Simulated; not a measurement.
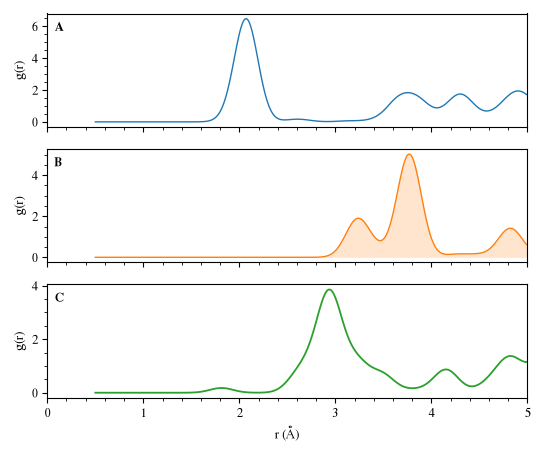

Partial pair correlation functions g(r) computed from the static structure of Sn16O33 (periodic cell with a defect put in), each distance broadened by a Gaussian of σ = 0.12 Å. Basis of the simulation: the end point of a relaxation in a fixed cell with DFT PBE, scalar-relativistic, plane waves, PAW.

```cif
data_structure
_symmetry_space_group_name_H-M 'P 1'
_symmetry_Int_Tables_number 1
_cell_length_a 13.6534
_cell_length_b 12.9526
_cell_length_c 9.6544
_cell_angle_alpha 90.000
_cell_angle_beta 135.000
_cell_angle_gamma 90.000
_cell_volume 1207.27
loop_
_atom_site_label
_atom_site_type_symbol
_atom_site_fract_x
_atom_site_fract_y
_atom_site_fract_z
_atom_site_occupancy
Sn1 Sn 0.62740 0.00000 0.49925 1
Sn2 Sn 0.62202 0.75000 0.49799 1
Sn3 Sn 0.12618 0.00000 0.49677 1
Sn4 Sn 0.12202 0.75000 0.49799 1
Sn5 Sn 0.58996 0.00000 0.99797 1
Sn6 Sn 0.62653 0.74678 0.99798 1
Sn7 Sn 0.62211 0.50000 0.99798 1
Sn8 Sn 0.62653 0.25322 0.99798 1
Sn9 Sn 0.87028 0.62698 0.99799 1
Sn10 Sn 0.87028 0.37302 0.99799 1
Sn11 Sn 0.37889 0.62430 0.99798 1
Sn12 Sn 0.37889 0.37570 0.99798 1
Sn13 Sn 0.37358 0.12480 0.49907 1
Sn14 Sn 0.87358 0.37520 0.49907 1
Sn15 Sn 0.87249 0.12479 0.49689 1
Sn16 Sn 0.37249 0.37521 0.49689 1
O1 O 0.47624 0.00000 0.18961 1
O2 O 0.47376 0.75062 0.19342 1
O3 O 0.48944 0.50000 0.19393 1
O4 O 0.47376 0.24938 0.19342 1
O5 O 0.95443 0.50000 0.68996 1
O6 O 0.97223 0.24927 0.69191 1
O7 O 0.47226 0.50000 0.69238 1
O8 O 0.47223 0.25073 0.69191 1
O9 O 0.29379 0.50000 0.80206 1
O10 O 0.27860 0.24936 0.80254 1
O11 O 0.28483 0.00000 0.80639 1
O12 O 0.27860 0.75064 0.80254 1
O13 O 0.26273 0.50000 0.30588 1
O14 O 0.27856 0.24929 0.30404 1
O15 O 0.77806 0.50000 0.30358 1
O16 O 0.77856 0.25071 0.30404 1
O17 O 0.72039 0.12722 0.49799 1
O18 O 0.22039 0.37278 0.49799 1
O19 O 0.22014 0.12723 0.49749 1
O20 O 0.72014 0.37277 0.49749 1
O21 O 0.73044 0.14147 0.99745 1
O22 O 0.73044 0.85853 0.99745 1
O23 O 0.72107 0.62179 0.99774 1
O24 O 0.72107 0.37821 0.99774 1
O25 O 0.02829 0.62274 0.50164 1
O26 O 0.02829 0.37726 0.50164 1
O27 O 0.52487 0.62274 0.49477 1
O28 O 0.52487 0.37726 0.49477 1
O29 O 0.52351 0.13522 0.99826 1
O30 O 0.52351 0.86478 0.99826 1
O31 O 0.53002 0.62614 0.99826 1
O32 O 0.53002 0.37386 0.99826 1
O33 O 0.73126 0.00000 0.99744 1
Sn17 Sn 0.12740 0.50000 0.49925 1
Sn18 Sn 0.12202 0.25000 0.49799 1
Sn19 Sn 0.62618 0.50000 0.49677 1
Sn20 Sn 0.62202 0.25000 0.49799 1
Sn21 Sn 0.08996 0.50000 0.99797 1
Sn22 Sn 0.12653 0.24678 0.99798 1
Sn23 Sn 0.12211 0.00000 0.99798 1
Sn24 Sn 0.12653 0.75322 0.99798 1
Sn25 Sn 0.37028 0.12698 0.99799 1
Sn26 Sn 0.37028 0.87302 0.99799 1
Sn27 Sn 0.87889 0.12430 0.99798 1
Sn28 Sn 0.87889 0.87570 0.99798 1
Sn29 Sn 0.87358 0.62480 0.49907 1
Sn30 Sn 0.37358 0.87520 0.49907 1
Sn31 Sn 0.37249 0.62479 0.49689 1
Sn32 Sn 0.87249 0.87521 0.49689 1
O34 O 0.97624 0.50000 0.18961 1
O35 O 0.97376 0.25062 0.19342 1
O36 O 0.98944 0.00000 0.19393 1
O37 O 0.97376 0.74938 0.19342 1
O38 O 0.45443 0.00000 0.68996 1
O39 O 0.47223 0.74927 0.69191 1
O40 O 0.97226 0.00000 0.69238 1
O41 O 0.97223 0.75073 0.69191 1
O42 O 0.79379 0.00000 0.80206 1
O43 O 0.77860 0.74936 0.80254 1
O44 O 0.78483 0.50000 0.80639 1
O45 O 0.77860 0.25064 0.80254 1
O46 O 0.76273 0.00000 0.30588 1
O47 O 0.77856 0.74929 0.30404 1
O48 O 0.27806 0.00000 0.30358 1
O49 O 0.27856 0.75071 0.30404 1
O50 O 0.22039 0.62722 0.49799 1
O51 O 0.72039 0.87278 0.49799 1
O52 O 0.72014 0.62723 0.49749 1
O53 O 0.22014 0.87277 0.49749 1
O54 O 0.23044 0.64147 0.99745 1
O55 O 0.23044 0.35853 0.99745 1
O56 O 0.22107 0.12179 0.99774 1
O57 O 0.22107 0.87821 0.99774 1
O58 O 0.52829 0.12274 0.50164 1
O59 O 0.52829 0.87726 0.50164 1
O60 O 0.02487 0.12274 0.49477 1
O61 O 0.02487 0.87726 0.49477 1
O62 O 0.02351 0.63522 0.99826 1
O63 O 0.02351 0.36478 0.99826 1
O64 O 0.03002 0.12614 0.99826 1
O65 O 0.03002 0.87386 0.99826 1
O66 O 0.23126 0.50000 0.99744 1
```

Assign each lettered curve to its atom pair.

panel A is Sn–O (first distance 1.93 Å); panel B is Sn–Sn (first distance 3.20–3.24 Å); panel C is O–O (first distance 1.83 Å).

Tabulate the first and second shells, merging distances less than 0.12 Å apart and averaging over sites.

```tsv
pair	first shell (Å)	neighbours in it	second shell (Å)	neighbours in the second
Sn–O	1.93–2.12	5.94 O per Sn	2.58–2.66	0.25
Sn–Sn	3.20–3.42	2.25 Sn per Sn	3.67–3.86	7.5
O–O	1.83	0.12 O per O	2.56–3.66	12.85
```

Cost: the PBE relaxation behind this (49 atoms in its input) took 2 min of wall time on 4 threads of Intel Xeon 6975P-C (Granite Rapids), with a peak memory of 3.5 GiB. Launch command: `dft run input.yaml --threads 4 --pin off --max-ram 6144MiB --backend cpu --events-out ev --progress --plain --runs-dir out`. The host was shared, so the time is rough. The program was a development build.
